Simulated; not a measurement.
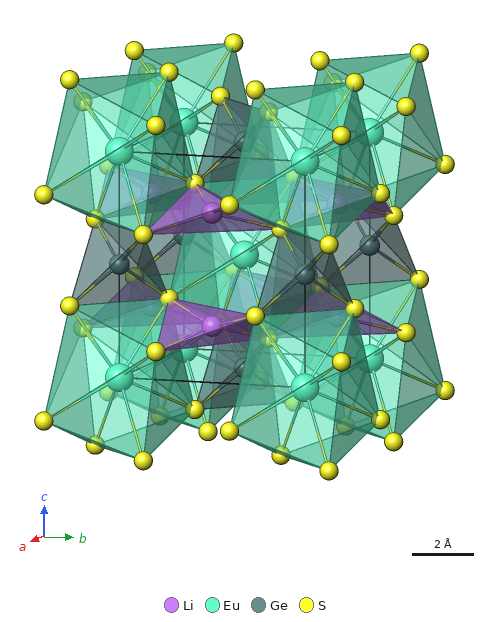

**Figure 1.** The structure as given in the input (polyhedral view of the cell of the calculation, seen slightly off an axis; polyhedra are completed across the faces of the cell). An atom can appear more than once, as a periodic image.

Single-point calculation of Li2EuGeS4

The run: single-point calculation of Li2EuGeS4 (I-42m, 16 atoms in the cell). Method and program: DFT, PBEsol, plane waves, PAW, Ueff = 6 eV on Eu f, spin-polarised.

The structure derives from an entry of the Crystallography Open Database. Figures and captions count atoms from 1; the log counts them from 0 in places.

### The input
```yaml
crystal:
  lattice:
    - [6.5045741676, 0.0, 0.0]
    - [0.0, 6.5045741676, 0.0]
    - [0.0, 0.0, 7.5784292288]
  atoms:
    - { symbol: Li, position: [0.0, 0.5, 0.25] }
    - { symbol: Li, position: [0.5, 0.0, 0.75] }
    - { symbol: Li, position: [0.5, 0.0, 0.25] }
    - { symbol: Li, position: [0.0, 0.5, 0.75] }
    - { symbol: Eu, position: [0.5, 0.5, 0.5], spin: 7.57 }
    - { symbol: Eu, position: [0.0, 0.0, 0.0], spin: 7.57 }
    - { symbol: Ge, position: [0.5, 0.5, 1.0] }
    - { symbol: Ge, position: [0.0, 0.0, 0.5] }
    - { symbol: S, position: [0.3015929341, 0.3015929341, 0.1668112171] }
    - { symbol: S, position: [0.8015929341, 0.8015929341, 0.6668112171] }
    - { symbol: S, position: [0.8015929341, 0.1984070659, 0.3331887829] }
    - { symbol: S, position: [0.3015929341, 0.6984070659, 0.8331887829] }
    - { symbol: S, position: [0.1984070659, 0.1984070659, 0.6668112171] }
    - { symbol: S, position: [0.6984070659, 0.6984070659, 0.1668112171] }
    - { symbol: S, position: [0.1984070659, 0.8015929341, 0.3331887829] }
    - { symbol: S, position: [0.6984070659, 0.3015929341, 0.8331887829] }
basis:
  ecutwfc: 420
  xc_grid: 2
kpoints:
  mp_grid: { grid: [2, 2, 2], shift: [0.5, 0.5, 0.5] }
hamiltonian:
  xc: pbesol
  hubbard: { sites: [{ species: Eu, l: f, u_eff: 6.0 }] }
scf:
  occupations: { method: gaussian, width: 0.02 }
  lower_state_search: "off"
  mixing: { preconditioner: local_kerker }
output:
  forces: true
  eigenvalues: true
  stress: true
magnetization:
  spin_polarized: true
```

Command:
```bash
dft run input.yaml --threads 8 --pin off --max-ram 14336MiB --backend cpu --events-out ev --progress --plain --runs-dir out
```

### Log
```
Li: projections on atomic orbitals take those of the free atom 1s2 2s1, of charge +0.00 (hamiltonian.pseudopotentials.projection_atoms); the dataset's partial waves leave at most 8.9e-11 of an orbital's norm unspanned inside its sphere
Eu: projections on atomic orbitals take those of the free atom [Kr 4d10] 4f7 5s2 5p6 5d0 6s2, of charge +0.00 (hamiltonian.pseudopotentials.projection_atoms); the dataset's partial waves leave at most 1.0e-3 of an orbital's norm unspanned inside its sphere
Ge: projections on atomic orbitals take those of the free atom [Ar] 3d10 4s2 4p2, of charge +0.00 (hamiltonian.pseudopotentials.projection_atoms); the dataset's partial waves leave at most 1.2e-6 of an orbital's norm unspanned inside its sphere
S: projections on atomic orbitals take those of the free atom [Ne] 3s2 3p4, of charge +0.00 (hamiltonian.pseudopotentials.projection_atoms); the dataset's partial waves leave at most 1.6e-7 of an orbital's norm unspanned inside its sphere
Engine: dft, x86_64-unknown-linux-gnu
Pseudopotentials: kind: paw
Pseudopotential: Li, paw, valence charge 3, recommended cutoff 420 eV (normal), Li.paw
Pseudopotential: Eu, paw, valence charge 17, recommended cutoff 420 eV (normal), Eu.paw
Pseudopotential: Ge, paw, valence charge 14, recommended cutoff 420 eV (normal), Ge.paw
Pseudopotential: S, paw, valence charge 6, recommended cutoff 420 eV (normal), S.paw
Functional definition: PBEsol
  exchange = pbesol_x
  correlation = pbesol_c
Crystal: 16 atoms, lattice volume = 320.639 Å³
Basis set: ecut = 420 eV, 6285 PW (Γ), exchange–correlation on 90×90×108 points (8 copies of the dense FFT grid, shifted against one another)
Bands: 85, of which v1, the nominal top of the filled ones, is band 61 counted from 1 (60 counted from 0)
Symmetry: 16 space group operations
Space group: I-42m (ITA 121), of the structure as read, at distance tolerance 6.8e-5 Å
Magnetic group: BNS 121.327 (UNI 987), of the structure as read, at distance tolerance 6.8e-5 Å
k-points: 1 of 8 (time reversal used)
Non-local potential: Li, projectors of the file, l = 0: 3, l = 1: 2, l = 2: 1
Non-local potential: Eu, projectors of the file, l = 0: 3, l = 1: 2, l = 2: 2, l = 3: 3
Non-local potential: Ge, projectors of the file, l = 0: 2, l = 1: 2, l = 2: 3, l = 3: 1
Non-local potential: S, projectors of the file, l = 0: 2, l = 1: 2, l = 2: 2
PAW form: soft (Blöchl's): semilocal exchange-correlation on the pseudo side does not see the compensation charge
PAW frozen core: Eu, regenerated for the run's functional, and the local potential with it (the file was generated under x = pbe(κ = 0.804, μ = 0.2195149727645171), c = pbe(β = 0.06672455060314922))
PAW frozen core: Ge, regenerated for the run's functional, and the local potential with it (the file was generated under x = pbe(κ = 0.804, μ = 0.2195149727645171), c = pbe(β = 0.06672455060314922))
PAW frozen core: S, regenerated for the run's functional, and the local potential with it (the file was generated under x = pbe(κ = 0.804, μ = 0.2195149727645171), c = pbe(β = 0.06672455060314922))
PAW one-centre angular grid: Li, 110 points (default); XC on 64 Gauss nodes
PAW one-centre angular grid: Eu, 590 points (default); XC on 64 Gauss nodes
PAW one-centre angular grid: Ge, 590 points (default); XC on 64 Gauss nodes
PAW one-centre angular grid: S, 110 points (default); XC on 64 Gauss nodes
Initial density: superposition of atomic densities (chi_scale 0.1, normalization cell, long waves kept (reshape's long-wave potential 0.01 eV rms))
Starting moments: Σ|m| = 15.14 μB on 2 of 16 sites
Initial wavefunctions: pseudopotential atomic-orbital guess
Functional: x = pbesol(κ = 0.804, μ = 0.12345679012345678), c = pbesol(β = 0.046)
spin=Collinear: local-Kerker preconditioning applied to the charge; magnetization (m = ρ↑ − ρ↓) channel mixes plain (no charge-response kernel on spin).
SCF iter   1: F=—  HF=-33746.522608 eV  |F-HF|=—  |Δ(HF+E_count)|=         —  Δρ=1.64e-1 (↑1.64e-1 ↓1.13e-1)  dr2=1.39e1  dr2_m=5.51e1  M=14.000 μB ∫|m|=14.962 μB  β_m=1.00  ethr=3.10e-3  ⟨swp⟩=6.5  Hψ=707  notcnv=0  defer=1
SCF iter   2: F=—  HF=-33733.623259 eV  |F-HF|=—  |Δ(HF+E_count)|=    1.29e1  Δρ=3.92e-2 (↑3.92e-2 ↓1.65e-2)  dr2=5.25e0  dr2_m=1.55e0  M=14.000 μB ∫|m|=14.496 μB  β_m=1.00  ethr=3.10e-3  ⟨swp⟩=3.5  Hψ=414  notcnv=0  defer=23
SCF iter   3: F=—  HF=-33736.363580 eV  |F-HF|=—  |Δ(HF+E_count)|=    2.74e0  Δρ=6.93e-3 (↑6.93e-3 ↓5.35e-3)  dr2=5.80e-1  dr2_m=7.59e-3  M=14.000 μB ∫|m|=14.342 μB  β_m=1.00  ethr=3.10e-3  ⟨swp⟩=3.5  Hψ=448  notcnv=0  defer=23
SCF iter   4: F=—  HF=-33741.600418 eV  |F-HF|=—  |Δ(HF+E_count)|=    5.24e0  Δρ=2.81e-3 (↑2.81e-3 ↓2.03e-3)  dr2=5.13e-2  dr2_m=6.13e-3  M=14.000 μB ∫|m|=14.307 μB  β_m=1.00  ethr=4.76e-4  ⟨swp⟩=3.5  Hψ=342  notcnv=0  defer=23
SCF iter   5: F=—  HF=-33744.588357 eV  |F-HF|=—  |Δ(HF+E_count)|=    2.99e0  Δρ=2.00e-3 (↑2.00e-3 ↓1.84e-3)  dr2=2.45e-2  dr2_m=4.95e-3  M=14.000 μB ∫|m|=14.291 μB  β_m=0.30  ethr=4.20e-5  ⟨swp⟩=3.0  Hψ=308  notcnv=0  defer=23
Mixer restart at iter 5: flushing history
spin-set hold released at iteration 5 (site moments contracting): the magnetisation degrees of freedom join the quasi-Newton model from the next iteration; the mixer history was flushed
SCF iter   6: F=—  HF=-33745.713894 eV  |F-HF|=—  |Δ(HF+E_count)|=    1.13e0  Δρ=2.15e-3 (↑2.15e-3 ↓1.95e-3)  dr2=1.27e-2  dr2_m=9.18e-3  M=14.000 μB ∫|m|=14.281 μB  β_m=0.63  ethr=2.01e-5  ⟨swp⟩=3.0  Hψ=303  notcnv=0  defer=23
SCF iter   7: F=—  HF=-33746.815988 eV  |F-HF|=—  |Δ(HF+E_count)|=    1.10e0  Δρ=1.31e-3 (↑1.31e-3 ↓7.25e-4)  dr2=9.73e-4  dr2_m=2.95e-3  M=14.000 μB ∫|m|=14.266 μB  β_m=0.81  ethr=1.04e-5  ⟨swp⟩=4.0  Hψ=428  notcnv=0  defer=23
SCF iter   8: F=—  HF=-33746.818874 eV  |F-HF|=—  |Δ(HF+E_count)|=   2.89e-3  Δρ=1.67e-4 (↑1.67e-4 ↓1.53e-4)  dr2=2.10e-5  dr2_m=6.77e-5  M=14.000 μB ∫|m|=14.268 μB  β_m=0.91  ethr=7.98e-7  ⟨swp⟩=2.0  Hψ=280  notcnv=0  defer=23
SCF iter   9: F=—  HF=-33746.818732 eV  |F-HF|=—  |Δ(HF+E_count)|=   1.42e-4  Δρ=7.31e-5 (↑7.31e-5 ↓1.32e-5)  dr2=1.40e-5  dr2_m=4.50e-6  M=14.000 μB ∫|m|=14.268 μB  β_m=0.71  ethr=1.72e-8  ⟨swp⟩=2.0  Hψ=273  notcnv=0  defer=23
SCF iter  10: F=—  HF=-33746.818716 eV  |F-HF|=—  |Δ(HF+E_count)|=   1.57e-5  Δρ=1.73e-5 (↑1.64e-5 ↓1.73e-5)  dr2=1.66e-6  dr2_m=9.40e-8  M=14.000 μB ∫|m|=14.269 μB  β_m=0.86  ethr=1.15e-8  ⟨swp⟩=2.0  Hψ=229  notcnv=0  defer=23
SCF iter  11: F=-33746.818717 eV  HF=-33746.818717 eV  |F-HF|=2.45e-8  |Δ(HF+E_count)|=   1.21e-6  Δρ=4.31e-6 (↑4.31e-6 ↓2.71e-6)  dr2=5.05e-8  dr2_m=2.80e-8  M=14.000 μB ∫|m|=14.269 μB  ethr=8.20e-11  ⟨swp⟩=17.0  Hψ=1122  notcnv=0
SCF 1 converged in 11 iterations: F = -33746.818717 eV  dr2 = 5.05e-8
  greatest PAW one-centre occupation: 1.000 electrons in one spin orbital (limit 2), on the Eu atom at site 5 (counted from 0), in its partial waves of l = 0
```

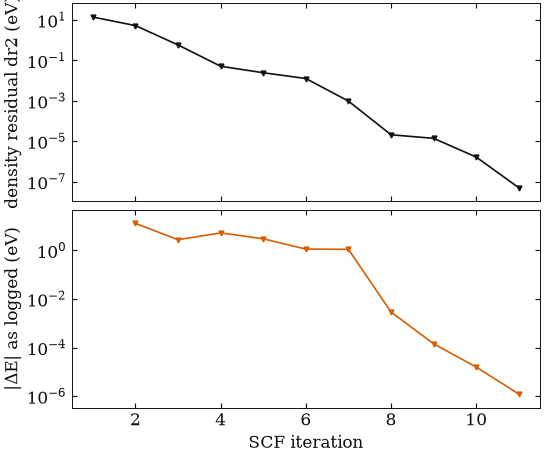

**Figure 2.** Convergence of the self-consistent field: density residual dr2 and size of the energy change against the SCF iteration. The residual falls at every step.

```
SCF converged after 11 iterations
Magnetization: 14.0000 μB (68.0000 up, 54.0000 down)
Absolute magnetization: 14.2680 μB (∫|ρ↑−ρ↓|, with the PAW one-centre terms)
Spin contamination: 0.0160 ħ² per cell (⟨S²⟩ above its minimum at these occupations)
Per-site moments (μB) at R_I (Å): [(0.0005730423313471063, 1.002925018828346), (0.000573042331347404, 1.0029250188283458), (0.0005730423313470892, 1.002925018828346), (0.0005730423313473086, 1.0029250188283458), (6.880999168511124, 1.2576120234928798), (6.880999168511129, 1.2576120234928798), (0.002420213934866428, 0.9158219764477282), (0.0024202139348665254, 0.9158219764477281), (-0.012710936549268328, 0.9158219764477282), (-0.012710936549268305, 0.9158219764477281), (-0.01271093654926805, 0.9158219764477281), (-0.012710936549267943, 0.9158219764477284), (-0.012710936549268085, 0.9158219764477282), (-0.012710936549268003, 0.9158219764477284), (-0.012710936549268434, 0.9158219764477281), (-0.012710936549268317, 0.9158219764477284)]
Free energy (F): -33746.818717 eV
Harris-Foulkes:  -33746.818717 eV  (|F-HF|=2.45e-8)
Internal energy: -33746.818717 eV  (E = F + TS)
E sigma→0 (E₀):  -33746.818717 eV
Fermi energy:    7.129268 eV
--- Per-component energies (eV) ---
  E_band       = -790.681452
  E_kinetic    = 1869.795272
  E_local      = -11622.674275  (includes V_loc(G=0)·N_el)
  E_nonlocal   = 1910.868324
  E_hartree    = 4782.960890
  E_xc         = -1315.150458
  E_vxc        = -1291.027129  (∫ρ·V_xc dr)
  E_hubbard    = 0.208718  (on-site DFT+U / exact-exchange correction)
  E_vhub       = -41.541151  (the Hubbard potential's part of the band-sum identity)
  E_paw        = -21299.130985  (= ΣΔE_a)
  E_vpaw       = -1182.022725  (= ΣTr[D̂ρ^β])
  E_aug_tail   = 0.000658  (compensation charges beyond the density's cutoff)
  E_ewald      = -8077.201990
  E_core_change = 3.505129  (= ΣΔE_core)
  E_smearing   = -0.000000  (= −TS)
  E_closure    = 0.000000  (closes the sum)
  Σ components = -33746.818717   (vs F -33746.818717, Δ=0.00e0)
--- Forces (eV/Å), atoms counted from 1 ---
  atom   1  Li     0.00000000    -0.00000000     0.00000000
  atom   2  Li     0.00000000    -0.00000000     0.00000000
  atom   3  Li     0.00000000     0.00000000     0.00000000
  atom   4  Li     0.00000000     0.00000000     0.00000000
  atom   5  Eu     0.00000000     0.00000000     0.00000000
  atom   6  Eu     0.00000000    -0.00000000     0.00000000
  atom   7  Ge    -0.00000000    -0.00000000    -0.00000000
  atom   8  Ge    -0.00000000     0.00000000    -0.00000000
  atom   9  S      0.00270931     0.00270931    -0.01478962
  atom  10  S      0.00270931     0.00270931    -0.01478962
  atom  11  S      0.00270931    -0.00270931     0.01478962
  atom  12  S      0.00270931    -0.00270931     0.01478962
  atom  13  S     -0.00270931    -0.00270931    -0.01478962
  atom  14  S     -0.00270931    -0.00270931    -0.01478962
  atom  15  S     -0.00270931     0.00270931     0.01478962
  atom  16  S     -0.00270931     0.00270931     0.01478962
  max |Σ_I F_I| component: 2.78e-17 eV/Å
--- Stress (GPa, compression-positive) ---
       -0.055281       0.000000      -0.000000
        0.000000      -0.055281      -0.000000
        0.000000      -0.000000      -0.004793
  P = ⅓ Tr σ = -0.0385 GPa (-0.385 kbar)
--- Band table (eV) ---
  k-point 0 ↑: bands = ["-38.0710", "-38.0709", "-38.0707", "-38.0707", "-33.1025", "-33.1025", "-18.5166", "-18.5166", "-18.5165", "-18.5165", "-18.5073", "-18.5072", "-18.4699", "-18.4699", "-18.4548", "-18.4548", "-12.0412", "-12.0324", "-12.0254", "-12.0133", "-12.0112", "-12.0085", "-7.3463", "-7.1119", "-5.8299", "-5.7321", "-5.6791", "-5.5761", "-5.5291", "-5.4309", "-1.0501", "-1.0317", "1.6412", "1.6607", "1.9174", "2.4990", "2.6141", "2.6288", "3.1103", "3.2616", "3.5895", "3.7553", "3.8549", "3.9818", "4.0613", "4.1065", "4.3526", "4.4207", "4.6867", "4.7035", "4.8345", "4.9410", "5.0937", "5.1469", "5.3659", "5.3667", "5.3674", "5.3863", "5.4096", "5.4327", "5.4545", "5.4743", "5.4813", "5.4850", "5.5778", "5.6258", "5.6823", "5.7492", "8.5093", "8.8243", "9.3579", "9.8440", "9.8440", "9.8884", "10.3264", "10.4507", "10.7560", "10.8374", "11.0298", "11.0919", "11.4520", "11.5418", "11.6506", "11.8192", "12.0235"]
  k-point 0 ↓: bands = ["-38.0706", "-38.0705", "-38.0703", "-38.0702", "-29.9873", "-29.9872", "-18.5158", "-18.5157", "-18.5157", "-18.5156", "-18.5059", "-18.5059", "-18.4692", "-18.4692", "-18.4534", "-18.4534", "-9.8103", "-9.7886", "-9.7625", "-9.7307", "-9.7244", "-9.7182", "-7.3059", "-7.0673", "-5.8035", "-5.7236", "-5.6274", "-5.5699", "-5.5039", "-5.4113", "-1.0317", "-1.0087", "1.6613", "1.7177", "1.9689", "2.5472", "2.6456", "2.6583", "3.1423", "3.3693", "3.6529", "3.8798", "3.9120", "4.0507", "4.1697", "4.1804", "4.5311", "4.5539", "4.8692", "4.8974", "5.0417", "5.2074", "5.2464", "5.3261", "8.5399", "8.8656", "9.6679", "10.0646", "10.0958", "10.1156", "10.5556", "10.7672", "11.0917", "11.1118", "11.1723", "11.3729", "11.7587", "11.8417", "11.9014", "12.2709", "12.3836", "12.4744", "12.5889", "12.8163", "12.9550", "13.1406", "13.6959", "13.7127", "13.9102", "14.1149", "14.2219", "14.3981", "14.6810", "14.7962", "14.8964"]
Occupation matrices written to [file]
```

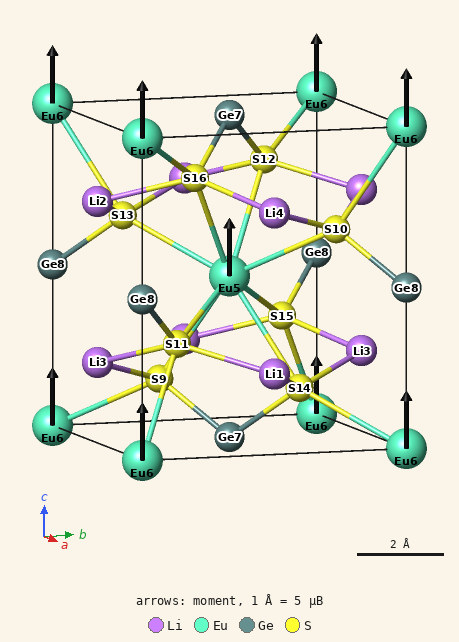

**Figure 3.** Magnetic moments of the sites as black arrows (ball-and-stick view of the cell of the calculation, seen slightly off an axis; atoms are numbered from 1 in the order of the input); small moments hardly show. The run is collinear, so the axis drawn is arbitrary. Site moments: Eu5, Eu6 (6.88 μB). They are counted near the atoms and needn't add up to the moment of the cell.

### Key numbers

- outcome: converged
- space group (tolerance 0.01 Å): I-42m (121)
- electrons treated: 122
- free energy: −33746.8187 eV
- Fermi energy: 7.129 eV
- gap on the k-point mesh: 2.76 eV
- net moment of the cell: 14.00 μB
- integrated absolute moment: 14.27 μB
- pressure: −0.04 GPa
- largest force (length of the vector): 0.015 eV/Å
- hardware: 8 threads of Intel Xeon (Granite Rapids), 32 GiB of memory available, shared host
- wall time: 1.8 s (CPU time 10 s)
- peak memory: 0.73 GiB

### Remarks

Settings chosen away from the usual ones: scf.mixing.preconditioner set to local_kerker. DFT+U on an f shell has many self-consistent states, and spin–orbit coupling is left out here.
